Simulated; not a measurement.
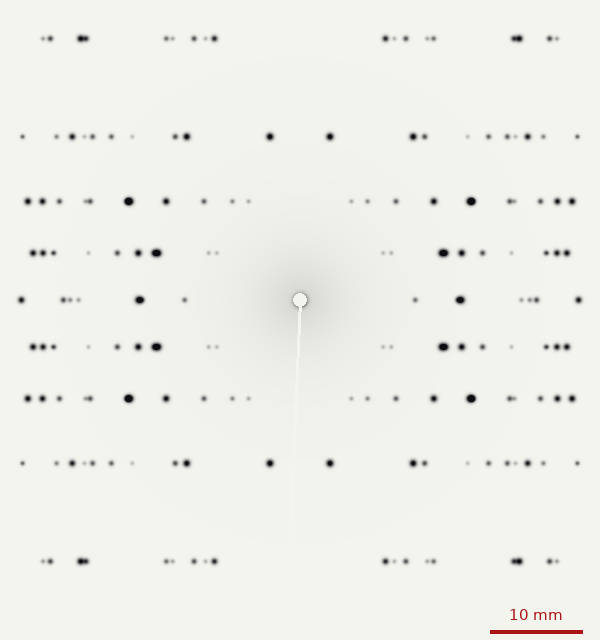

Simulated X-ray rotation photograph: Cu Kα radiation (λ = 1.5418 Å), cylindrical film of radius 28.65 mm unrolled, rotation axis vertical and normal to the beam, kinematic intensities without Lorentz or polarisation factors, the film spanning ±63° about the beam; spots down to d = 1.40 Å.

### Measure the layer lines and find the identity period along the axis.

The first layer line lies 5.1 mm from the equator, so tan ν = 0.180, sin ν = 0.177 and the period is λ/sin ν = 8.72 Å. Further lines follow at 10.8, 17.9, 28.7 mm.

The crystal is YbIn2Ni, space group Cmcm (No. 63), a = 4.30 Å, b = 10.33 Å, c = 7.58 Å. Structure: the end point of a relaxation (final pressure about 1.1 GPa) with DFT, PAW plane waves, pbe.

### About which axis was it rotated?

About [101] (or an equivalent direction), whose length in the conventional cell is 8.715 Å.

Timing: the run behind this (8 atoms in its input) took 62 s of wall time on 2 threads of Intel Xeon 6975P-C (Granite Rapids), with a peak memory of 0.84 GiB. The host was shared with other jobs. The program was a development build.
